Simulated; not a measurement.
Consider YbAl₁₇N₁₈ (cell with a defect).

```
Yb Al N
1.0
    -4.69531   -2.71084    5.01802
     4.69531   -2.71084    5.01802
     0.00000    5.42167    5.01802
Yb Al N
1 17 18
Direct
  0.60811 0.60770 0.27478
  0.61251 0.27301 0.61379
  0.27309 0.94701 0.27902
  0.94712 0.27301 0.27918
  0.27309 0.61249 0.61360
  0.61235 0.94701 0.93976
  0.27868 0.27876 0.94535
  0.94288 0.94287 0.60955
  0.94693 0.61249 0.93976
  0.89359 0.55663 0.56026
  0.88901 0.22147 0.88815
  0.55664 0.89359 0.56017
  0.22148 0.22147 0.55568
  0.55561 0.55578 0.87949
  0.89350 0.89359 0.22330
  0.55570 0.21279 0.22237
  0.22141 0.88906 0.88807
  0.21282 0.55578 0.22228
  0.75155 0.75145 0.41821
  0.73945 0.40315 0.73548
  0.40307 0.06875 0.40610
  0.06881 0.40315 0.40612
  0.40307 0.73951 0.73537
  0.73943 0.06875 0.06973
  0.40779 0.40780 0.07446
  0.07128 0.07137 0.73795
  0.06870 0.73951 0.06974
  0.68967 0.31682 0.35633
  0.68284 0.01842 0.68517
  0.31719 0.68961 0.35610
  0.01851 0.01842 0.34950
  0.35003 0.35001 0.68289
  0.68943 0.68961 0.98386
  0.34992 0.01633 0.01659
  0.01850 0.68283 0.68516
  0.01623 0.35001 0.01670
```

Hubbard U of 6 eV on Yb f only; spin-polarised.

Theory: DFT PBE+U, scalar-relativistic, plane waves, PAW.

What will maps of the valence pseudo-density, electron localisation function and spin density show?

Answer. Al–N (1.87 Å): ρ is about 0.69 e/Å³ halfway; the ELF peaks at about 0.85 in the valence shell of N, 0.8 Å from its nucleus, and is about 0.85 at the midpoint.
Yb–N (2.12 Å): the density is about 0.72 e/Å³ at the midpoint; the ELF peaks at about 0.85 in the valence shell of N, 0.6 Å from its nucleus, and drops to about 0.25 between the two atoms; no localised pair shows between them.
Al–N (1.91 Å): ρ at the midpoint is about 0.67 e/Å³; the ELF peaks at about 0.90 in the valence shell of N, 0.8 Å from its nucleus, and is about 0.85 at the midpoint.
Al–N (1.94 Å): ρ at the midpoint is about 0.62 e/Å³; the ELF peaks at about 0.90 between the atoms.
The largest spin moments sit on Yb: +1.0 μB in one cell of 36 atoms: a single local moment. The cell of the calculation (36 atoms) carries 1.0 μB of net spin moment.

Does the calculation make it a metal, or give it a gap?

Answer. It is gapped, with a Kohn–Sham gap of 2.2 eV at the computed k-points, an upper bound to the gap of this method.

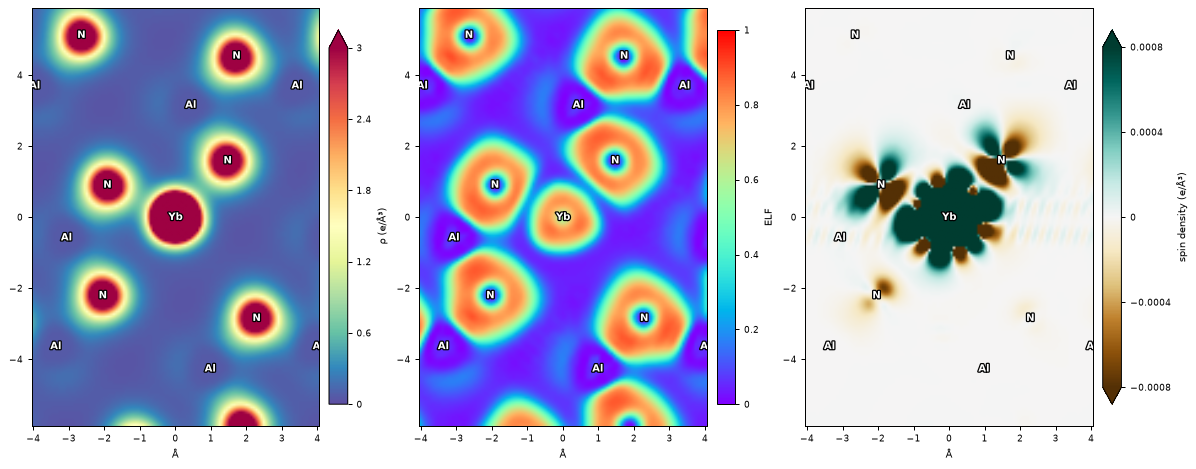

Computed valence pseudo-density, electron localisation function and spin density on the (11̄0) plane of the calculation cell, in this order. 

Core electrons are frozen (PAW), and the valence fields are smoothed inside the atomic spheres.

Time and hardware: the PBE+U relaxation behind this (36 atoms in its input) took 1.8 min (wall time) on 8 threads of Arm Neoverse V2, with a peak memory of 1.9 GiB. The command was `dft run input.yaml --threads 8 --pin off --max-ram 16384MiB --backend cpu --events-out ev --progress --plain --runs-dir out`. The host was shared, so the time is rough. The program was a development build.
